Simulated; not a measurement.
Mg₁₆CO₁₇ (slab)

Input

```
crystal:
  lattice:
    - [6.0156466191, 0.0, 0.0]
    - [0.0, 6.0156466191, 0.0]
    - [0.0, 0.0, 26.5305567764]
  atoms:
    - { symbol: Mg, position: [0.25, 0.25, 0.3203852852] }
    - { symbol: Mg, position: [0.25, 0.75, 0.3203852852] }
    - { symbol: Mg, position: [0.75, 0.25, 0.3203852852] }
    - { symbol: Mg, position: [0.75, 0.75, 0.3203852852] }
    - { symbol: O, position: [0.5, 0.5, 0.3203852852] }
    - { symbol: O, position: [0.5, 0.0, 0.3203852852] }
    - { symbol: O, position: [0.0, 0.5, 0.3203852852] }
    - { symbol: O, position: [0.0, 0.0, 0.3203852852] }
    - { symbol: Mg, position: [0.5, 0.5, 0.4005514226] }
    - { symbol: Mg, position: [0.5, 0.0, 0.4005514226] }
    - { symbol: Mg, position: [0.0, 0.5, 0.4005514226] }
    - { symbol: Mg, position: [0.0, 0.0, 0.4005514226] }
    - { symbol: O, position: [0.75, 0.75, 0.4005514226] }
    - { symbol: O, position: [0.75, 0.25, 0.4005514226] }
    - { symbol: O, position: [0.25, 0.75, 0.4005514226] }
    - { symbol: O, position: [0.25, 0.25, 0.4005514226] }
    - { symbol: Mg, position: [0.75, 0.75, 0.4809155503] }
    - { symbol: Mg, position: [0.75, 0.25, 0.4809155503] }
    - { symbol: Mg, position: [0.25, 0.75, 0.4809155503] }
    - { symbol: Mg, position: [0.25, 0.25, 0.4809155503] }
    - { symbol: O, position: [0.0, 0.0, 0.4805550919] }
    - { symbol: O, position: [0.0, 0.5, 0.4805550919] }
    - { symbol: O, position: [0.5, 0.0, 0.4805550919] }
    - { symbol: O, position: [0.5, 0.5, 0.4805550919] }
    - { symbol: Mg, position: [0.0, 0.0, 0.5600019962] }
    - { symbol: Mg, position: [0.0, 0.5, 0.5600019962] }
    - { symbol: Mg, position: [0.5, 0.0, 0.5600019962] }
    - { symbol: Mg, position: [0.5, 0.5, 0.5600019962] }
    - { symbol: O, position: [0.25, 0.25, 0.5618315519] }
    - { symbol: O, position: [0.25, 0.75, 0.5618315519] }
    - { symbol: O, position: [0.75, 0.25, 0.5618315519] }
    - { symbol: O, position: [0.75, 0.75, 0.5618315519] }
    - { symbol: C, position: [0.75, 0.75, 0.617616284] }
    - { symbol: O, position: [0.75, 0.75, 0.6609625284] }
basis:
  ecutwfc: 420
kpoints:
  mp_grid: { grid: [5, 5, 1] }
hamiltonian:
  xc: pbe
scf:
  occupations: { method: gaussian, width: 0.05 }
output:
  forces: true
  eigenvalues: true
  write_density: true
  write_potential: true
  elf: true
  volumetric_format: npy
relax:
  adjacent_minimum: "off"
  f_tol: 0.03
  max_steps: 70
  constraints: [{ sites: [0, 1, 2, 3, 4, 5, 6, 7, 8, 9, 10, 11, 12, 13, 14, 15] }]
efield:
  axis: 3
  dipole_correction: true
```

Command:

```sh
dft run input.yaml --threads 4 --pin off --max-ram 10240MiB --backend cpu --events-out ev --progress --plain --runs-dir out
```

The fields are those of the run's last geometry, not of the input's.

Relaxed with some atoms or directions held in place (force components of up to 0.4 eV/Å remain).

The calculation used DFT PBE, scalar-relativistic, plane waves, PAW.

> What will maps of the valence pseudo-density and electron localisation function show?

C–O (1.14 Å): the density is about 4.1 e/Å³ at the midpoint; the ELF peaks at about 0.85 between the atoms (inside overlapping PAW spheres, so only a guide) (a multiple bond).
Mg–O (2.13 Å): ρ at the midpoint is about 0.32 e/Å³; the ELF peaks at about 0.85 in the valence shell of O, 0.6 Å from its nucleus, and is about 0.35 at the midpoint (a closed-shell, largely ionic contact).
Mg–O (2.15 Å): ρ at the midpoint is about 0.32 e/Å³; the ELF peaks at about 0.85 in the valence shell of O, 0.6 Å from its nucleus, and is about 0.35 at the midpoint; an ionic contact with no shared pair.

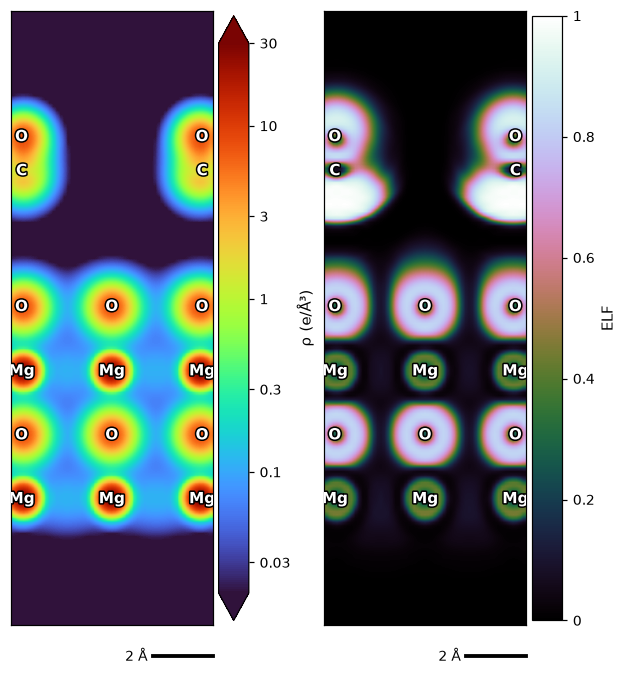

Computed valence pseudo-density and electron localisation function on the (100) plane of the calculation cell, a cut from vacuum to vacuum, in this order. 

In a PAW calculation such maps are meaningful between the atoms, not at the nuclei.

The PBE relaxation behind this (34 atoms in its input) took 39 min of wall time on 4 threads of AMD EPYC (Zen 3), with a peak memory of 3.3 GiB. The host was shared, so the time is rough. The program was a development build.
